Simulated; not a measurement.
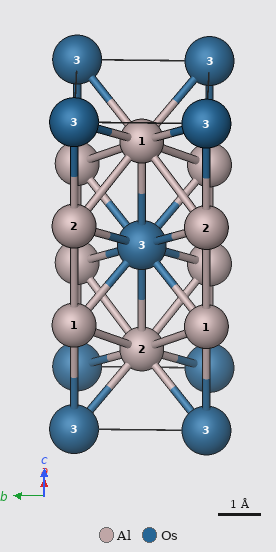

The starting point is a symmetric starting cell of Al2Os. Style: ball-and-stick. Shown: the conventional cell (2 times the calculation's cell), from a free direction. Lengths and directions refer to the drawn axes.

Theory: DFT PBEsol, scalar-relativistic, plane waves, PAW. (plane-wave cutoff 420 eV; k-point mesh 16 × 16 × 16; occupations gaussian; smearing width 0.05 eV; no spin polarisation)

Change: The cell is strained by +2.9 % along c and +5.9 % across it (volume +15.3 %) and the Al atoms are displaced by 0.13 Å relative to the cell: Al1 0.13 Å along −c. No relaxation follows. The starting cell wasn't computed here and needn't be at equilibrium, so the pressure needn't be due to the change alone.

What does the calculation give for the changed structure?

Answer. The pressure is −21.2 GPa (not all of it need come from the change, since the unchanged cell can be under pressure at this level too). The principal stresses (compression positive) are −25.7 GPa along c and −18.9 GPa across it. The largest forces, 1.8 eV/Å, act on Al1 and Al2; on Al2 it points along −c. The forces point straight back along the displacements (cosine −1.00). Among the bonded contacts that change: Al–Al 2.674 → 2.678 to 3.007 Å, Al–Os 2.602 → 2.800 Å, Al–Os 2.812 → 2.766 Å. The space group stays I4/mmm (No. 139).

The changed structure in the same view:

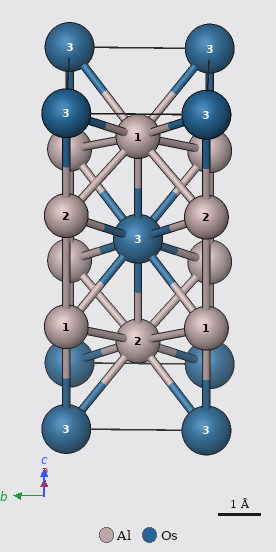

Run time: the PBEsol single point behind this (3 atoms in its input) took 26 s of wall time on one thread (processor not recorded). The command was `dft run input.yaml --threads 1 --pin off --max-ram 1331MiB --backend cpu --events-out ev --progress --plain --runs-dir out`. The program was a development build.
